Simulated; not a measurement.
# SnO$_{2}$: geometry relaxation (part 1 of 2)

System: SnO$_{2}$ (12 atoms in the cell).
Method: DFT r2SCAN, scalar-relativistic, plane waves, PAW, no spin polarisation.

The structure derives from a Materials Project entry. Figures and captions count atoms from 1; the log counts them from 0 in places.

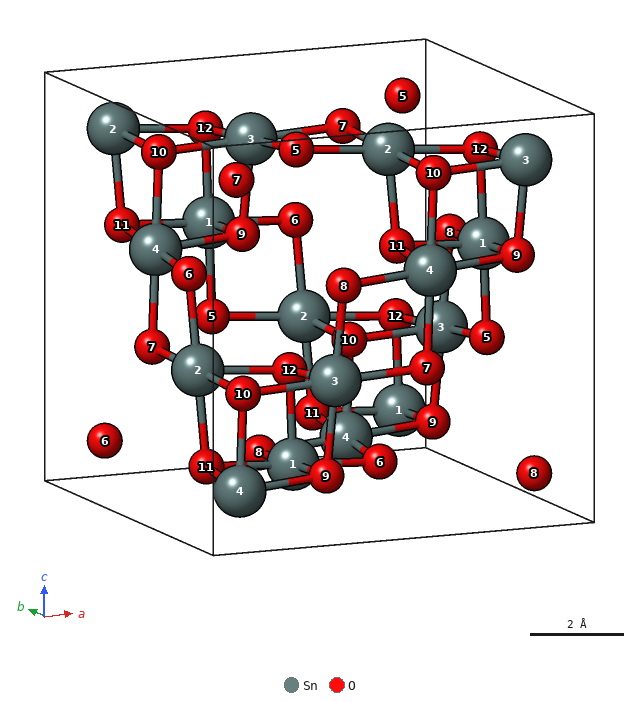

**Figure 1.** The input geometry (ball-and-stick view of the cell 4 times as large as that of the calculation, set on its symmetry axes, seen slightly off an axis; atoms are numbered from 1 in the order of the input). An atom can appear more than once, as a periodic image. Near neighbours in the periodic cell (some may lie outside the picture): Sn has 6 O at 2.13 Å; O has 3 Sn at 2.13 Å.

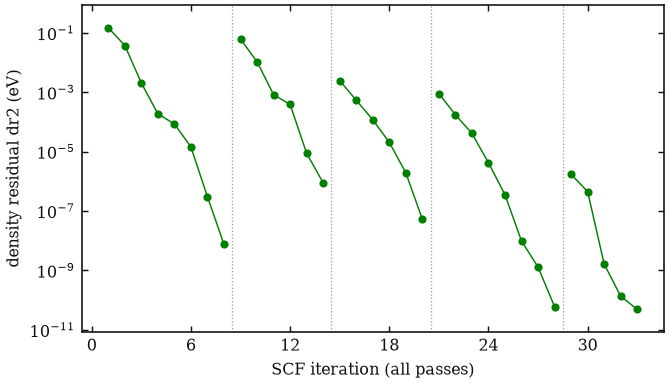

**Figure 2.** Convergence of the self-consistent field: density residual dr2 against the SCF iteration. The dotted lines part the SCF passes of the relaxation: geometry steps, rejected trials and re-solves on a re-selected basis. The 5 passes take 5 to 8 iterations each, 33 in all.

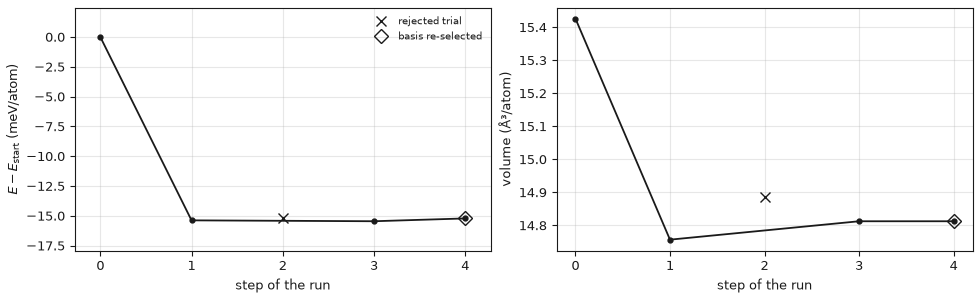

**Figure 3.** Progress of the relaxation, step by step (the first geometry is step 0 here and step 1 in the log).

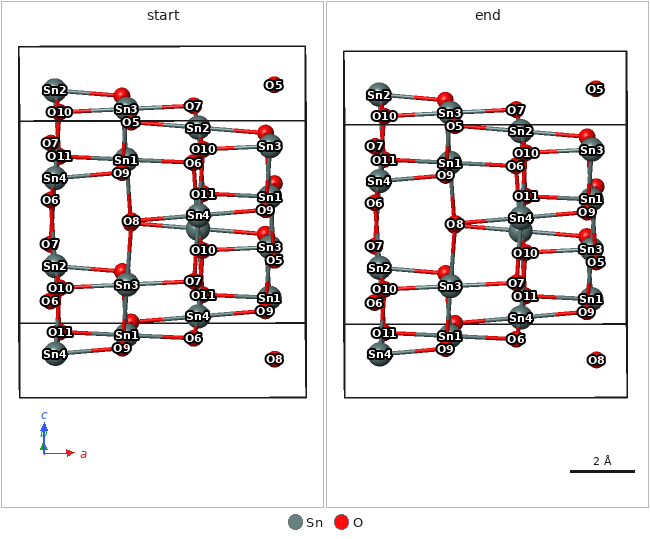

**Figure 4.** Before (left) and after (right) the relaxation, at one scale (ball-and-stick view of the cell 4 times as large as that of the calculation, set on its symmetry axes, seen at an oblique angle). The largest moves relative to the cell, 0.010 Å, are those of 8 atoms (O5, O6, O7, O8 and others). Sn stays in place. The volume changes by −4.0 %, with a = b = c 9.047 → 8.925 Å (−1.3 %). Among the contacts that change: Sn1–O11 2.129 → 2.095 Å. The space group stays Fd-3m (No. 227). Over 3 geometry steps the energy falls by 15.4 meV per atom. The largest force component goes from 0.37 to under 0.0001 eV/Å. The pressure goes from −6.54 to 0.02 GPa. The line search rejected the trial step at point 2 (counted from 0) and went back. A last SCF at the same geometry on a re-selected plane-wave basis shifts the energy by +0.2 meV per atom. (Atoms are counted from 1 in the order of the input.)

The input that produced these results follows, with the program's output.

**The input**
```yaml
crystal:
  lattice:
    - [0.0, 4.52347, 4.52347]
    - [4.52347, 0.0, 4.52347]
    - [4.52347, 4.52347, 0.0]
  atoms:
    - { symbol: Sn, position: [0.125, 0.125, 0.625] }
    - { symbol: Sn, position: [0.625, 0.125, 0.125] }
    - { symbol: Sn, position: [0.125, 0.625, 0.125] }
    - { symbol: Sn, position: [0.125, 0.125, 0.125] }
    - { symbol: O, position: [0.890756, 0.890756, 0.890756] }
    - { symbol: O, position: [0.890756, 0.327732, 0.890756] }
    - { symbol: O, position: [0.890756, 0.890756, 0.327732] }
    - { symbol: O, position: [0.327732, 0.890756, 0.890756] }
    - { symbol: O, position: [0.922268, 0.359244, 0.359244] }
    - { symbol: O, position: [0.359244, 0.359244, 0.922268] }
    - { symbol: O, position: [0.359244, 0.922268, 0.359244] }
    - { symbol: O, position: [0.359244, 0.359244, 0.359244] }
basis:
  ecutwfc: 500
kpoints:
  mp_grid: { grid: [6, 6, 6] }
hamiltonian:
  xc: r2scan
scf:
  occupations: { method: gaussian, width: 0.02 }
output:
  forces: true
  stress: true
  eigenvalues: true
relax:
  adjacent_minimum: "off"
  f_tol: 0.005
  max_steps: 80
  cell: { stress_tol: 0.05 }
```

Run as:
```bash
dft run input.yaml --threads 2 --pin off --max-ram 5120MiB --backend cpu --events-out ev --progress --plain --runs-dir out
```

**What the program printed**
```
Engine: dft, x86_64-unknown-linux-gnu
Pseudopotentials: kind: paw
Pseudopotential: Sn, paw, valence charge 14, recommended cutoff 500 eV (meta_gga), Sn.paw
Pseudopotential: O, paw, valence charge 6, recommended cutoff 500 eV (meta_gga), O.paw
Functional definition: r2SCAN
  parameter k0 = 0.174
  parameter k1 = 0.065
  parameter a1 = 4.9479
  exchange = r2scan_x(k0 = k0, k1 = k1, a1 = a1)
  correlation = r2scan_c
Crystal: 12 atoms, lattice volume = 185.117 Å³
Basis set: ecut = 500 eV, 4693 PW (Γ), exchange–correlation on 192×192×192 points (64 copies of the dense FFT grid, shifted against one another)
Bands: 64, of which v1, the nominal top of the filled ones, is band 52 counted from 1 (51 counted from 0)
Symmetry: 48 space group operations
Space group: Fd-3m (ITA 227), of the structure as read, at distance tolerance 5.7e-5 Å
k-points: 16 of 216
Non-local potential: Sn, projectors of the file, l = 0: 2, l = 1: 2, l = 2: 2, l = 3: 2
Non-local potential: O, projectors of the file, l = 0: 2, l = 1: 2, l = 2: 1
PAW form: soft (Blöchl's): semilocal exchange-correlation on the pseudo side does not see the compensation charge
PAW frozen core: Sn, regenerated for the run's functional (the file was generated under x = pbe(κ = 0.804, μ = 0.2195149727645171), c = pbe(β = 0.06672455060314922))
PAW frozen core: O, regenerated for the run's functional (the file was generated under x = pbe(κ = 0.804, μ = 0.2195149727645171), c = pbe(β = 0.06672455060314922))
PAW one-centre angular grid: Sn, 590 points (default); XC on 249 of its mesh's 2787 points in the sphere
PAW one-centre angular grid: O, 302 points (default); XC on 160 Gauss nodes
Initial density: superposition of atomic densities (neutral atoms: chi_scale 0, normalization atom), corrected by the library's trained network
Initial wavefunctions: pseudopotential atomic-orbital guess
Functional: x = r2scan, c = r2scan; τ floored in thin density (d = 2e-4 eV/Å³)
SCF iter   1: F=—  HF=-28701.307257 eV  |F-HF|=—  |Δ(HF+E_count)|=         —  Δρ=9.46e-3  dr2=1.50e-1  dr2_τ=4.40e-1  ethr=1.77e-3  ⟨swp⟩=5.9  Hψ=4074  notcnv=0  defer=23
preconditioner: auto → Resta (q_TF=auto, 2.478 Å⁻¹)  ε∞=3.0  [insulator: Δε(μ)=2.445 eV  Ē_g=19.758 eV  σ=0.020 eV  W_gap=1.00  n_scr=58 (ndim 8)  ℏωp=27.8 eV  f_vac=0.216  D(μ)=0.00/eV (n_scr^D=0)  ε∞_Penn≈3.0]
SCF iter   2: F=—  HF=-28701.509764 eV  |F-HF|=—  |Δ(HF+E_count)|=   2.03e-1  Δρ=5.46e-3  dr2=3.76e-2  dr2_τ=2.60e-3  ethr=1.44e-4  ⟨swp⟩=3.0  Hψ=1877  notcnv=0  defer=95
SCF iter   3: F=—  HF=-28701.504928 eV  |F-HF|=—  |Δ(HF+E_count)|=   4.84e-3  Δρ=9.64e-4  dr2=2.05e-3  dr2_τ=3.03e-4  ethr=3.61e-5  ⟨swp⟩=2.0  Hψ=1337  notcnv=0  defer=95
SCF iter   4: F=—  HF=-28701.504916 eV  |F-HF|=—  |Δ(HF+E_count)|=   1.24e-5  Δρ=3.30e-4  dr2=1.88e-4  dr2_τ=1.26e-5  ethr=1.97e-6  ⟨swp⟩=2.1  Hψ=1462  notcnv=0  defer=95
SCF iter   5: F=—  HF=-28701.504970 eV  |F-HF|=—  |Δ(HF+E_count)|=   5.36e-5  Δρ=1.80e-4  dr2=8.56e-5  dr2_τ=4.37e-6  ethr=1.81e-7  ⟨swp⟩=2.1  Hψ=1530  notcnv=0  defer=95
SCF iter   6: F=—  HF=-28701.504843 eV  |F-HF|=—  |Δ(HF+E_count)|=   1.27e-4  Δρ=7.77e-5  dr2=1.44e-5  dr2_τ=3.85e-7  ethr=8.23e-8  ⟨swp⟩=2.5  Hψ=1449  notcnv=0  defer=95
SCF iter   7: F=—  HF=-28701.504841 eV  |F-HF|=—  |Δ(HF+E_count)|=   1.84e-6  Δρ=1.16e-5  dr2=2.99e-7  dr2_τ=1.07e-8  ethr=1.38e-8  ⟨swp⟩=2.0  Hψ=1272  notcnv=0  defer=95
SCF iter   8: F=-28701.504841 eV  HF=-28701.504841 eV  |F-HF|=5.40e-9  |Δ(HF+E_count)|=   1.41e-7  Δρ=1.82e-6  dr2=7.57e-9  dr2_τ=3.74e-10  ethr=9.62e-11  ⟨swp⟩=14.9  Hψ=5458  notcnv=0
SCF 1 converged in 8 iterations: F = -28701.504841 eV  dr2 = 7.57e-9
  greatest PAW one-centre occupation: 0.995 electrons in one spin orbital (limit 2), on the Sn atom at site 1 (counted from 0), in its partial waves of l = 2
relax step   1: F+E_penalty+E_count = -28701.50484092 eV  Δ(F+E_penalty+E_count) = +0.000e0 eV  max|allowed force component| = 3.712e-1 eV/Å  Δτ_max = 0.0000 Å  P = -6.537 GPa  Ω = 185.117 Å³  (8 SCF iters, dr2 threshold 1.00e-7 eV, accepted)
Crystal: 12 atoms, lattice volume = 177.082 Å³
Basis set: ecut = 500 eV, 4573 PW (Γ), exchange–correlation on 192×192×192 points (64 copies of the dense FFT grid, shifted against one another)
Initial density: handed on by an earlier stage of this run
Initial wavefunctions: those handed on with the density
iter 1 solved again at ethr=6.27e-5 eV; its pass at ethr=3.10e-3 eV (dr2=6.52e-2 eV) is discarded
SCF iter   1: F=—  HF=-28701.577499 eV  |F-HF|=—  |Δ(HF+E_count)|=         —  Δρ=6.05e-3  dr2=6.15e-2  dr2_τ=1.38e-1  ethr=6.27e-5  ⟨swp⟩=3.7  Hψ=4765  notcnv=0
preconditioner: auto → Resta (q_TF=auto, 2.497 Å⁻¹)  ε∞=3.0  [insulator: Δε(μ)=2.679 eV  Ē_g=20.206 eV  σ=0.020 eV  W_gap=1.00  n_scr=58 (ndim 8)  ℏωp=28.5 eV  f_vac=0.202  D(μ)=0.00/eV (n_scr^D=0)  ε∞_Penn≈3.0]
SCF iter   2: F=—  HF=-28701.689688 eV  |F-HF|=—  |Δ(HF+E_count)|=   1.12e-1  Δρ=2.38e-3  dr2=1.07e-2  dr2_τ=5.37e-4  ethr=5.92e-5  ⟨swp⟩=3.9  Hψ=1947  notcnv=0  defer=1
SCF iter   3: F=—  HF=-28701.689358 eV  |F-HF|=—  |Δ(HF+E_count)|=   3.30e-4  Δρ=8.37e-4  dr2=8.30e-4  dr2_τ=8.61e-5  ethr=1.03e-5  ⟨swp⟩=3.4  Hψ=2245  notcnv=0
SCF iter   4: F=—  HF=-28701.689412 eV  |F-HF|=—  |Δ(HF+E_count)|=   5.32e-5  Δρ=4.56e-4  dr2=3.90e-4  dr2_τ=3.20e-5  ethr=7.98e-7  ⟨swp⟩=2.0  Hψ=1664  notcnv=0
SCF iter   5: F=—  HF=-28701.689336 eV  |F-HF|=—  |Δ(HF+E_count)|=   7.60e-5  Δρ=7.29e-5  dr2=8.84e-6  dr2_τ=9.27e-7  ethr=3.75e-7  ⟨swp⟩=2.0  Hψ=1441  notcnv=0
SCF iter   6: F=-28701.689346 eV  HF=-28701.689345 eV  |F-HF|=9.52e-7  |Δ(HF+E_count)|=   9.22e-6  Δρ=2.47e-5  dr2=8.89e-7  dr2_τ=6.21e-8  ethr=1.15e-9  ⟨swp⟩=11.6  Hψ=5711  notcnv=0
SCF 2 converged in 6 iterations: F = -28701.689346 eV  dr2 = 8.89e-7
  greatest PAW one-centre occupation: 0.996 electrons in one spin orbital (limit 2), on the Sn atom at site 1 (counted from 0), in its partial waves of l = 2
relax step   2: F+E_penalty+E_count = -28701.68934571 eV  Δ(F+E_penalty+E_count) = -1.845e-1 eV  max|allowed force component| = 2.264e-2 eV/Å  Δτ_max = 0.0054 Å  P = +0.188 GPa  Ω = 177.082 Å³  energy of the carried Pulay correction = +2.930e-3 eV  (6 SCF iters, dr2 threshold 1.20e-6 eV, accepted)
Crystal: 12 atoms, lattice volume = 178.649 Å³
iter 1 solved again at ethr=2.47e-6 eV; its pass at ethr=3.10e-3 eV (dr2=2.57e-3 eV) is discarded
SCF iter   1: F=—  HF=-28701.669857 eV  |F-HF|=—  |Δ(HF+E_count)|=         —  Δρ=1.95e-3  dr2=2.48e-3  dr2_τ=4.93e-2  ethr=2.47e-6  ⟨swp⟩=4.9  Hψ=4401  notcnv=0  defer=1
preconditioner: auto → Resta (q_TF=auto, 2.493 Å⁻¹)  ε∞=3.0  [insulator: Δε(μ)=2.613 eV  Ē_g=20.100 eV  σ=0.020 eV  W_gap=1.00  n_scr=58 (ndim 8)  ℏωp=28.3 eV  f_vac=0.214  D(μ)=0.00/eV (n_scr^D=0)  ε∞_Penn≈3.0]
SCF iter   2: F=—  HF=-28701.687294 eV  |F-HF|=—  |Δ(HF+E_count)|=   1.74e-2  Δρ=8.91e-4  dr2=5.40e-4  dr2_τ=6.37e-5  ethr=2.38e-6  ⟨swp⟩=3.1  Hψ=2175  notcnv=0
SCF iter   3: F=—  HF=-28701.687363 eV  |F-HF|=—  |Δ(HF+E_count)|=   6.96e-5  Δρ=4.57e-4  dr2=1.19e-4  dr2_τ=1.56e-5  ethr=5.19e-7  ⟨swp⟩=2.1  Hψ=1347  notcnv=0
SCF iter   4: F=—  HF=-28701.687396 eV  |F-HF|=—  |Δ(HF+E_count)|=   3.25e-5  Δρ=1.81e-4  dr2=2.07e-5  dr2_τ=2.14e-6  ethr=1.15e-7  ⟨swp⟩=2.6  Hψ=1591  notcnv=0
SCF iter   5: F=—  HF=-28701.687285 eV  |F-HF|=—  |Δ(HF+E_count)|=   1.10e-4  Δρ=4.09e-5  dr2=1.95e-6  dr2_τ=1.15e-7  ethr=1.99e-8  ⟨swp⟩=2.6  Hψ=1769  notcnv=0
SCF iter   6: F=-28701.687286 eV  HF=-28701.687286 eV  |F-HF|=5.60e-9  |Δ(HF+E_count)|=   5.58e-7  Δρ=5.87e-6  dr2=5.29e-8  dr2_τ=3.50e-9  ethr=8.45e-11  ⟨swp⟩=9.4  Hψ=5802  notcnv=0
SCF 3 converged in 6 iterations: F = -28701.687286 eV  dr2 = 5.29e-8
relax step   3: F+E_penalty+E_count = -28701.68728583 eV  Δ(F+E_penalty+E_count) = +2.060e-3 eV  max|allowed force component| = 4.543e-2 eV/Å  Δτ_max = 0.0124 Å  P = -0.095 GPa  Ω = 178.649 Å³  energy of the carried Pulay correction = +2.348e-3 eV  (6 SCF iters, dr2 threshold 8.79e-8 eV, rejected (line search))
Crystal: 12 atoms, lattice volume = 177.751 Å³
iter 1 solved again at ethr=9.29e-7 eV; its pass at ethr=3.10e-3 eV (dr2=9.66e-4 eV) is discarded
SCF iter   1: F=—  HF=-28701.689573 eV  |F-HF|=—  |Δ(HF+E_count)|=         —  Δρ=1.17e-3  dr2=9.02e-4  dr2_τ=1.89e-2  ethr=9.29e-7  ⟨swp⟩=4.3  Hψ=4341  notcnv=0  defer=2
preconditioner: auto → Resta (q_TF=auto, 2.495 Å⁻¹)  ε∞=3.0  [insulator: Δε(μ)=2.624 eV  Ē_g=20.146 eV  σ=0.020 eV  W_gap=1.00  n_scr=58 (ndim 8)  ℏωp=28.4 eV  f_vac=0.212  D(μ)=0.00/eV (n_scr^D=0)  ε∞_Penn≈3.0]
SCF iter   2: F=—  HF=-28701.690298 eV  |F-HF|=—  |Δ(HF+E_count)|=   7.25e-4  Δρ=5.52e-4  dr2=1.75e-4  dr2_τ=2.09e-5  ethr=8.68e-7  ⟨swp⟩=2.7  Hψ=2079  notcnv=0
SCF iter   3: F=—  HF=-28701.690342 eV  |F-HF|=—  |Δ(HF+E_count)|=   4.42e-5  Δρ=2.76e-4  dr2=4.12e-5  dr2_τ=5.04e-6  ethr=1.68e-7  ⟨swp⟩=2.1  Hψ=1266  notcnv=0
SCF iter   4: F=—  HF=-28701.690354 eV  |F-HF|=—  |Δ(HF+E_count)|=   1.20e-5  Δρ=8.06e-5  dr2=4.23e-6  dr2_τ=4.52e-7  ethr=3.96e-8  ⟨swp⟩=2.4  Hψ=1525  notcnv=0
SCF iter   5: F=—  HF=-28701.690238 eV  |F-HF|=—  |Δ(HF+E_count)|=   1.16e-4  Δρ=1.39e-5  dr2=3.56e-7  dr2_τ=1.45e-8  ethr=4.06e-9  ⟨swp⟩=2.3  Hψ=1830  notcnv=0
SCF iter   6: F=—  HF=-28701.690238 eV  |F-HF|=—  |Δ(HF+E_count)|=   1.44e-7  Δρ=2.64e-6  dr2=9.83e-9  dr2_τ=7.88e-10  ethr=3.43e-10  ⟨swp⟩=2.0  Hψ=1408  notcnv=0
SCF iter   7: F=—  HF=-28701.690238 eV  |F-HF|=—  |Δ(HF+E_count)|=   3.58e-9  Δρ=9.82e-7  dr2=1.30e-9  dr2_τ=1.11e-10  ethr=9.45e-12  ⟨swp⟩=2.0  Hψ=1856  notcnv=0
SCF iter   8: F=-28701.690238 eV  HF=-28701.690238 eV  |F-HF|=4.37e-11  |Δ(HF+E_count)|=   1.05e-9  Δρ=1.52e-7  dr2=6.02e-11  dr2_τ=6.80e-12  ethr=1.00e-12  ⟨swp⟩=7.9  Hψ=5342  notcnv=0
SCF 4 converged in 8 iterations: F = -28701.690238 eV  dr2 = 6.02e-11
relax step   4: F+E_penalty+E_count = -28701.69023794 eV  Δ(F+E_penalty+E_count) = -8.922e-4 eV  max|allowed force component| = 2.837e-4 eV/Å  Δτ_max = 0.0047 Å  P = +0.009 GPa  Ω = 177.751 Å³  energy of the carried Pulay correction = +2.681e-3 eV  (8 SCF iters, accepted)
Initial wavefunctions: pseudopotential atomic-orbital guess (no wavefunctions were taken with the density)
iter 1 solved again at ethr=2.25e-7 eV; its pass at ethr=3.10e-3 eV (dr2=2.33e-4 eV) is discarded
```

Run time: the r2SCAN cell relaxation behind this (12 atoms in its input) took 2.3 min of wall time on 2 threads of Intel Xeon at 2.5 GHz (Skylake/Cascade Lake), with a peak memory of 1.1 GiB. The host was shared with other jobs. The program was a development build.
